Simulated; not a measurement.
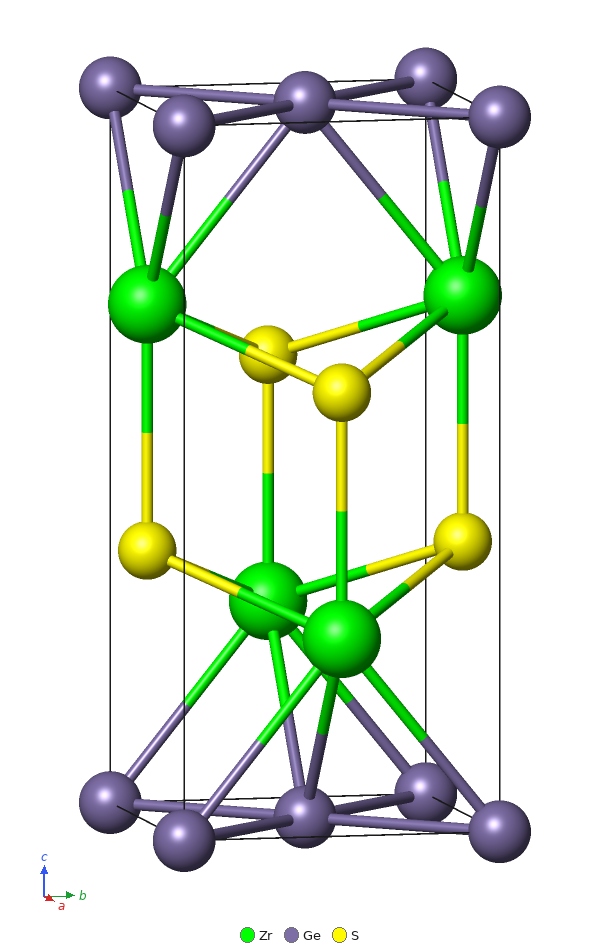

Shown here is a ball-and-stick view of the crystal, taken slightly off an axis. The lines enclose the conventional unit cell; boundary atoms appear with their images.

Unit-cell dimensions: a = 3.635 Å, b = 3.635 Å, c = 8.077 Å, α = 90.00°, β = 90.00°, γ = 90.00°.

Sticks mark Ge–Ge up to 2.78 Å, Ge–Zr up to 3.63 Å, S–Zr up to 3.41 Å (cut-off distances).

The composition is ZrGeS.

What space-group symmetry does the structure have?

Answer. P4/nmm (No. 129), with Zr on 2c, Ge on 2a and S on 2c.

To which structure type does it belong?

Answer. PbFCl type.

What extended units do the bonds make?

Answer. The bonds build a three-dimensional framework.

The initial geometry was a structure based on an entry of the Crystallography Open Database. It was relaxed at fixed volume with DFT PBEsol, scalar-relativistic, plane waves, PAW.

A run of the PBEsol fixed-volume relaxation behind this (6 atoms in its input) took 43 s of wall time on 2 threads of Arm Neoverse V2, with a peak memory of 0.57 GiB. The host was shared, and the program was a development build.
